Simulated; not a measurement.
System: F, space group C2/m, 4 atoms in the primitive cell, relaxed with r2SCAN+rVV10; a = 3.00 Å, b = 3.00 Å, c = 7.09 Å, α = 104.85°, β = 104.85°, γ = 59.67°. Starting point: HSE06, built-in PAW set, no spin polarisation, no spin-orbit coupling, 6×6×2 k mesh, 420 eV cutoff, fixed occupations. Many-body step: G0W0 with empty bands 197, screening cutoff 140 eV and frequency treatment contour deformation.

In HSE06 the smallest gap over these k points is 5.86 eV, with direct gaps of 5.92 eV at Γ, 6.67 eV at Y and 6.69 eV at M.

What does G0W0 give?

Over the k points that were corrected, the smallest gap goes from 5.86 eV in HSE06 (Y to Γ) to 10.78 eV in G0W0 (Y to Γ), a change of +4.92 eV (+84 %). Counted from the valence top, the lowest empty level moves by +4.92 eV at Γ, +5.14 eV at Y and +5.13 eV at M; over the 26 points that were corrected the shifts run from +4.92 to +5.18 eV: a spread of 0.26 eV on a mean of 5.09 eV, so one scissor shift describes this level well. The quasiparticle weight (renormalisation factor) lies between 0.84 and 0.86 for the top filled and first empty levels.

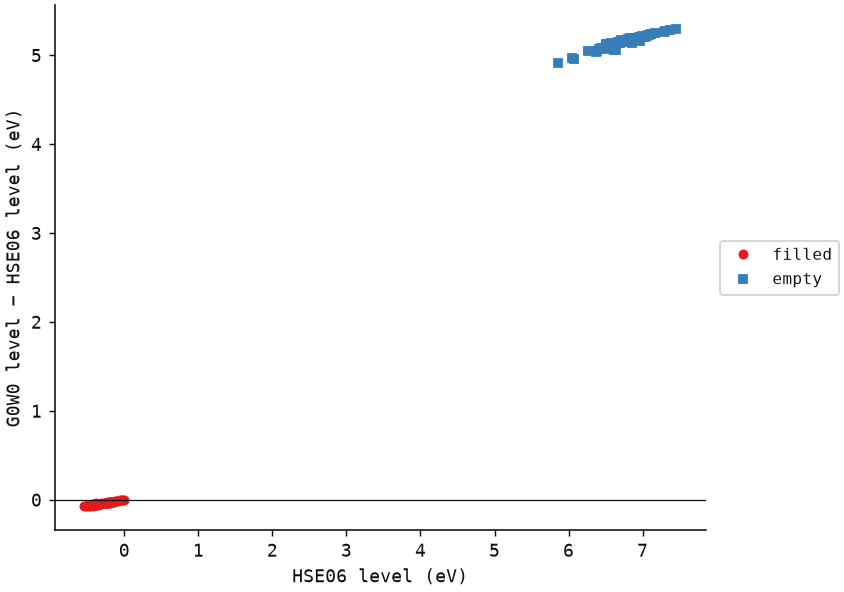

Change of each level from HSE06 to G0W0 against its HSE06 energy, both sets counted from their own valence top.

```csv
k point,HSE06 direct gap (eV),G0W0 direct gap (eV)
Γ,5.92,10.84
Y,6.67,11.81
M,6.69,11.85
```

The k mesh is coarse (spacing up to 0.46 Å⁻¹), so the values aren't converged, least of all with exact exchange. The PAW data sets were made with another functional. The cell comes from a database of computed structures, and whether it is the stable form of this composition wasn't checked. Bands, cutoffs and mesh are finite, so these values aren't at the basis limit.

Cost: the run behind this (4 atoms in its input) took 2.9 min (wall time) on 2 threads of Intel Xeon Platinum 8375C (Ice Lake), with a peak memory of 1.3 GiB. Launch command: `dft run input.yaml --threads 2 --pin off --max-ram 3686MiB --backend cpu --events-out ev --progress --plain --runs-dir out`. The host was shared with other jobs. The program was a development build.
